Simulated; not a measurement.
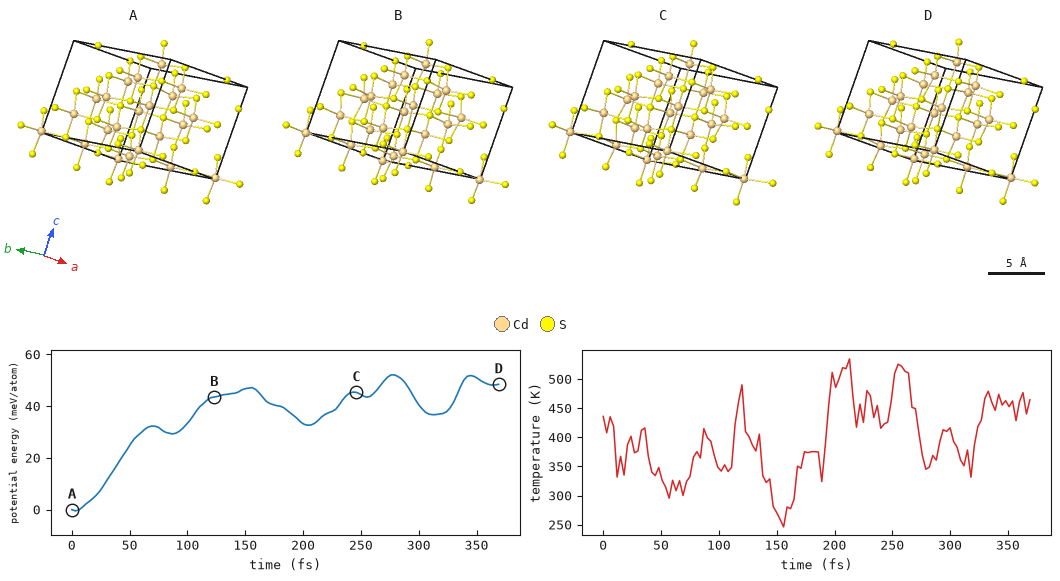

First-principles dynamics of a 32-atom cell of CdS, 369 fs long. It starts from the last geometry of an earlier run, with fresh velocities. Frames (A at 0 fs, B at 123 fs, C at 246 fs, D at 369 fs) and the history of the run. Style: ball-and-stick. Shown: the simulation cell, from a free direction. Bonds to atoms that aren't drawn are left out.

Level of theory: DFT PBEsol, scalar-relativistic, plane waves, PAW. Set-up: plane-wave cutoff 420 eV; k-point mesh 2 × 2 × 2; Fermi-Dirac smearing 0.0388 eV; Langevin thermostat (NVT); set temperature 450 K; time step 3 fs; friction 0.02 per fs.

What happens in this trajectory?

The mean temperature in the second half is 438 K (standard deviation 53 K). The potential energy in the second half lies on average 42.9 meV per atom above the first frame. The mean pressure there is 0.5 GPa. In the second half of the run the atoms are, in the root-mean-square, this far from where they began (common drift taken out): Cd 0.26 Å, S 0.22 Å. That is small against the typical shortest distance between atoms in the first frame, about 2.5 Å: the atoms vibrate about their sites and the arrangement holds.

Cost: the PBEsol dynamics run behind this (32 atoms in its input) took 12 min (wall time) on 4 threads of AMD EPYC 9R45 (Zen 5), with a peak memory of 3.9 GiB. Launch command: `dft run input.yaml --threads 4 --pin off --max-ram 9216MiB --backend cpu --events-out ev --progress --plain --runs-dir out`. The host was shared with other jobs. The program was a development build.
